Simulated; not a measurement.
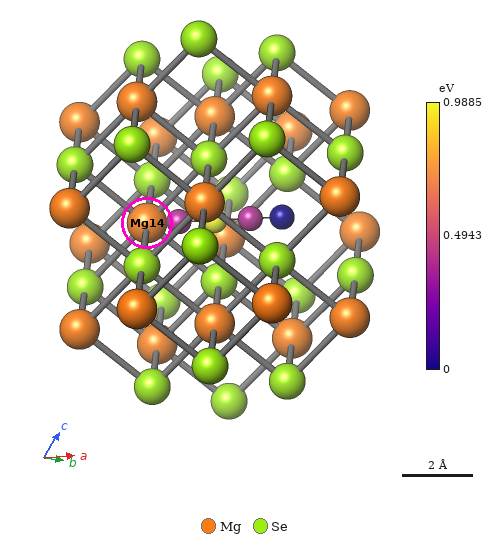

A nudged-elastic-band calculation for a defect cell of composition Mg$_{7}$Se$_{8}$ with a Mg vacancy (15 atoms in the cell). Images are numbered from 0 (start) to 4 (end). The start is drawn whole; smaller spheres mark the moving atoms (Mg) in the later images, joined by lines and coloured by the energy of the image relative to the start. Style: ball-and-stick. Shown: the atoms within 6.2 Å of the middle of the path, from a free direction. The moving atom is ringed, with any periodic copies. Bonds to atoms that aren't drawn are left out.

Theory: DFT, PAW plane waves, PBE. Settings: plane-wave cutoff 420 eV; k-point mesh 2 × 2 × 2; cold smearing 0.15 eV; 3 movable images; climbing image; force threshold 0.1 eV/Å; iteration limit 40.

Q: Describe the path and its energy.

A: It is a vacancy jump: a nearby atom moves into the empty site and leaves its own site empty. A Mg atom travels furthest, 3.92 Å from end to end, along +a, on a straight line. At the highest image its nearest neighbour (Se) is 2.41 Å away, against 2.76 Å at the start, and the surrounding atoms stand up to 0.43 Å off the mean of their end positions. The barrier is about 0.99 eV in both directions, with image 2 at the top; the ends have the same energy. The band converged in 5 iterations. The largest component of the band force went from 6.3 to 0.066 eV/Å. The climbing image converged on the top of the path. Its curvatures weren't checked. The force threshold of 0.1 eV/Å is loose, so the barrier is approximate.

Limits of the set-up: the k-point mesh may be coarse for a cell with partly filled bands; the periodic images lie only 7.8 Å apart, so the values are limited by the cell's size.

The run took 2.4 min on 4 threads of Arm Neoverse V2, with other jobs on the host, peak memory 1.8 GiB.
